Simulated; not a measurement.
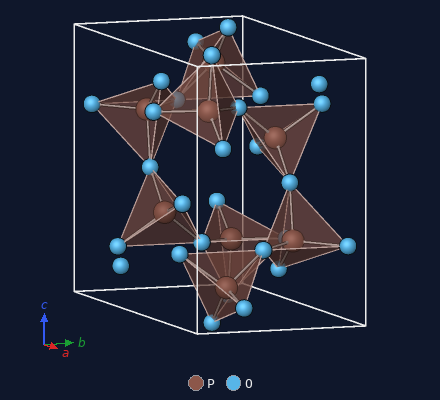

P2O5 (Pnma, No. 62): coordinates from a relaxation with DFT PBE, scalar-relativistic, plane waves, PAW.

Space group Pnma (No. 62). a = 9.720 Å, b = 4.950 Å, c = 7.421 Å, α = 90.00°, β = 90.00°, γ = 90.00°
```csv
atom,site,symmetry,x,y,z
P,4c,.m.,0.2499,0.2500,0.7141
P,4c,.m.,0.3930,0.2500,0.3511
O,4c,.m.,0.2755,0.2500,0.5008
O,4c,.m.,0.3664,0.2500,0.8372
O,4c,.m.,0.5375,0.2500,0.4058
O,8d,1,0.1470,0.9986,0.7249
```

> What will a dark-field STEM-like image along [010] show? Simulated incoherent Z contrast: every atom adds Z^1.8 spread by a probe of 0.52 Å full width; channelling and multiple scattering are left out. The probe carries 25 % of its weight in a tail 2.5 times as wide. Shot noise was added.

The columns repeat on a rectangular net of 7.42 × 9.72 Å (plane group p2gg). The brightest columns hold 1 P per repeat; in falling brightness follow 2 O (about 65 %), 1 O (about 30 %). Brightness is counted from the darkest point of the image. The closest visible columns (P and O) are 1.00 Å apart in projection. Along the beam the structure repeats every 4.95 Å (by the cell; the image doesn't show it).

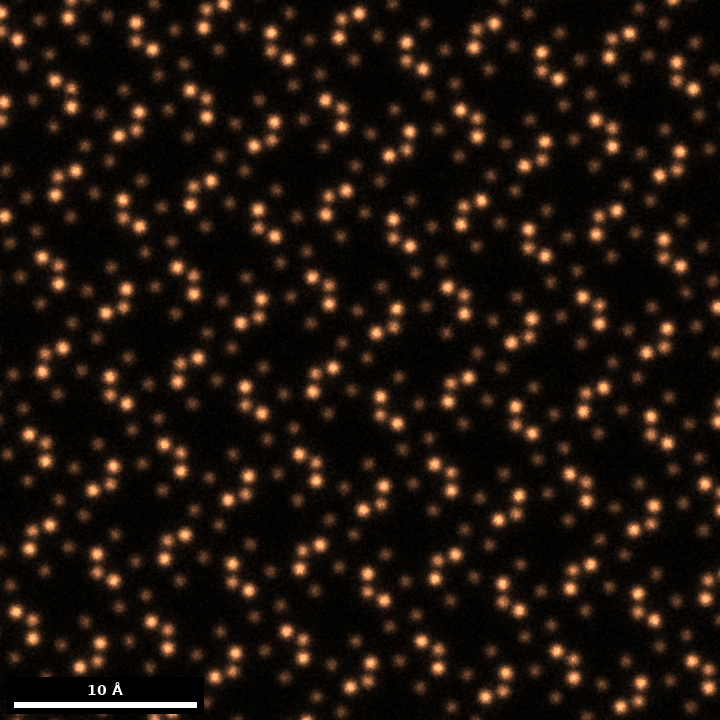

The simulated image.

The PBE cell relaxation behind this (28 atoms in its input) needed 10 min of wall time on one thread of Intel Xeon 6975P-C (Granite Rapids), with a peak memory of 1.3 GiB. Launch command: `dft run input.yaml --threads 1 --pin off --max-ram 2560MiB --backend cpu --events-out ev --progress --plain --runs-dir out`. The host was shared, and the program was a development build.
